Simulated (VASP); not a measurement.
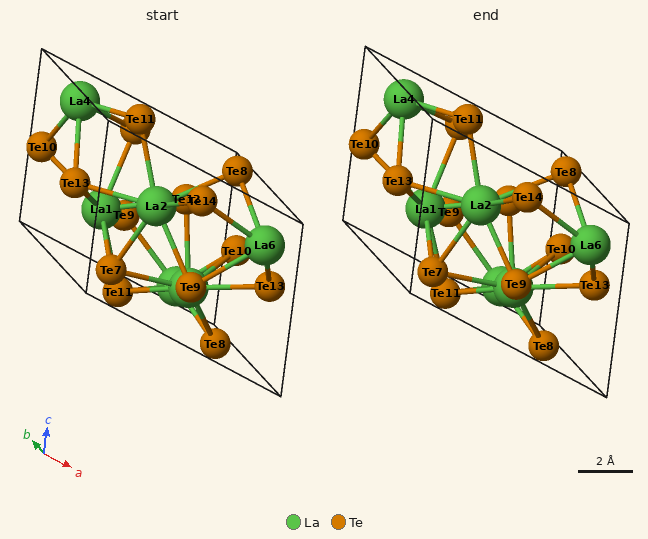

The structure of solid La3Te4 (set up in I-43d) before (left) and after (right) a relaxation, at one scale.

Style: ball-and-stick. Shown: the cell of the calculation, slightly off an axis.

The run lets cell and atoms move.

Method: Kohn-Sham DFT of a periodic cell, r2SCAN, VASP PAW PBE potentials, recommended in VASP.

The input:
```
PREC = Accurate
ENCUT = 600
EDIFF = 1E-6
ISMEAR = 1
SIGMA = 0.1
LREAL = F
LASPH = T
NELM = 80
ALGO = Normal
ISIF = 3
LWAVE = F
LCHARG = F
METAGGA = R2SCAN
LMIXTAU = T
IBRION = 2
NSW = 90
EDIFFG = -0.01
KPAR = 4
```

Run as
```bash
cat potpaw_PBE.64/La/POTCAR potpaw_PBE.64/Te/POTCAR > POTCAR
mpirun -np 4 vasp_std > vasp.out
```

Q: What changed between the two?

A: The largest moves relative to the cell, 0.14 Å, are those of Te atoms. La stays in place. Cell: a = b = c 8.330 → 8.410 Å (+1.0 %). Volume +2.9 %. Some distances before and after: La–Te 3.333 → 3.452 Å, La–Te 3.326 → 3.274 Å. Bond angles that change, for instance: La–Te–La 85.1° → 87.8°, La–Te–La 84.9° → 82.3°. The space group stays I-43d (No. 220). After 7 geometry steps the energy has fallen by 23.3 meV per atom. Largest force component: 0.31 eV/Å at the start, 0.0017 eV/Å at the end. The pressure goes from 1.36 to 0.00 GPa.

Time and hardware: the r2SCAN cell relaxation behind this (14 atoms in its input) took 85 min (wall time) on 4 MPI ranks of Intel Xeon Platinum 8559C (Emerald Rapids). The host was shared, so the time is rough.
